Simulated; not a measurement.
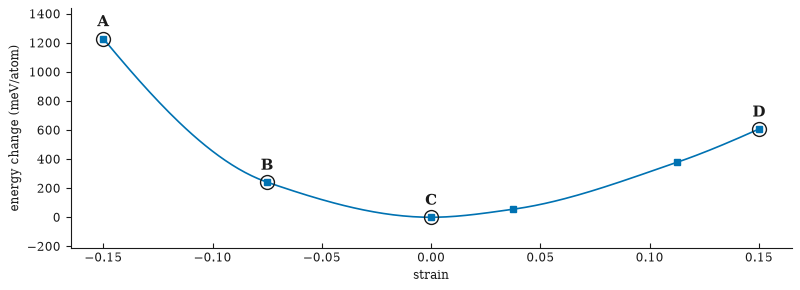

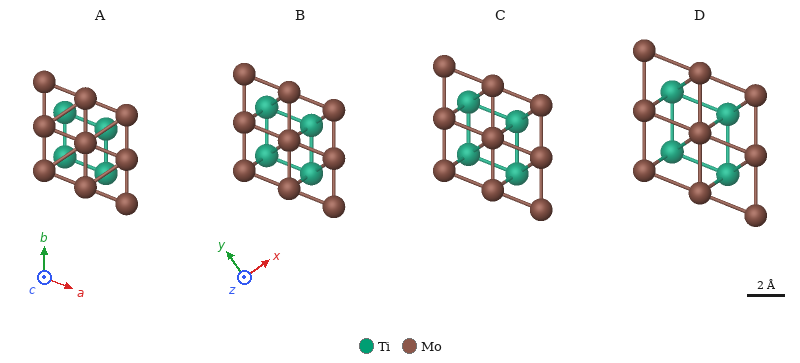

Solid TiMo (Cmmm): the cell is strained equally along x and y, with the atoms kept at their fractional coordinates. x, y and z are the Cartesian axes of the input. The lettered frames are marked on the plot. The picture is a ball-and-stick view of the cell of the calculation, repeated 2 × 2 × 1 with one cell outlined, seen along the c axis.

Method: DFT PBE, scalar-relativistic, plane waves, PAW. (plane-wave cutoff 420 eV; k-point mesh 18 × 18 × 12; occupations gaussian; smearing width 0.15 eV; no spin polarisation). Energies (free energies at the smearing named) are counted from the cell as listed in its source, which wasn't relaxed.

**Describe the profile.**

The lowest computed point lies at the strain 0.00 (0 meV/atom). The end points stand at 1229 meV/atom (−0.15) and 607 meV/atom (0.15). The distortion keeps the space group Cmmm. At the strain −0.15 the cell of the drawing goes a 2.848 → 2.421 Å, b 2.848 → 2.421 Å.

The computed points:

```tsv
strain	energy change (meV/atom)
−0.1500	1229
−0.0750	241
0.0000	0
0.0375	55
0.1125	378
0.1500	607
```

Run times: 6 of the runs behind this (PBE single point; inputs of 2 atoms) took 13 to 20 s of wall time each (median 15 s), on one thread (processor not recorded). The program was a development build.
